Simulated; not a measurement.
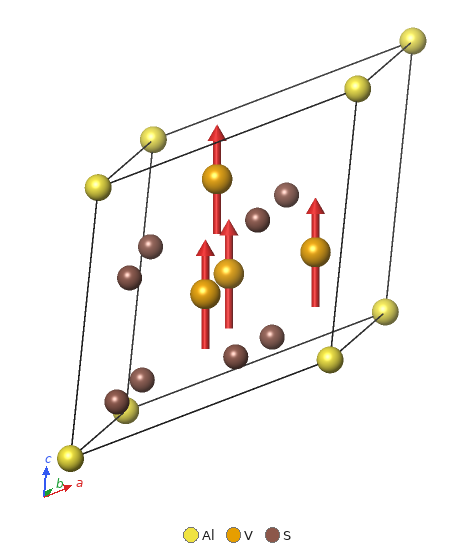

A spheres-only rendering, viewed slightly off an axis. The simulation cell is drawn as a box. Arrows are the site magnetic moments above 0.25 μB (those induced on non-metal atoms are left out); longer means larger, and red and blue are up and down (without spin-orbit coupling the axis itself is arbitrary).

This is the state reached for AlV₄S₈. Results below were computed with DFT PBE+D3(BJ), scalar-relativistic, plane waves, PAW; the settings were a 420 eV plane-wave basis, a 6×6×6 k-point mesh, Gaussian smearing of 0.1 eV, collinear spins.

### How are the moments ordered?

Ferromagnetic (within this cell). Site moments: 4 V +1.0 μB. The net spin moment of the whole cell is 4.9 μB, including what lies between the atoms and on sites without an arrow.

The structure was taken from a structure listed in the Materials Project. What is shown is the relaxed result from DFT PBE+D3(BJ), scalar-relativistic, plane waves, PAW.

Run time: the PBE+D3(BJ) cell relaxation behind this (13 atoms in its input) took 83 s of wall time on 4 threads of Intel Xeon Platinum 8375C (Ice Lake), with a peak memory of 0.99 GiB. The host was shared, so the time is rough. The program was a development build.
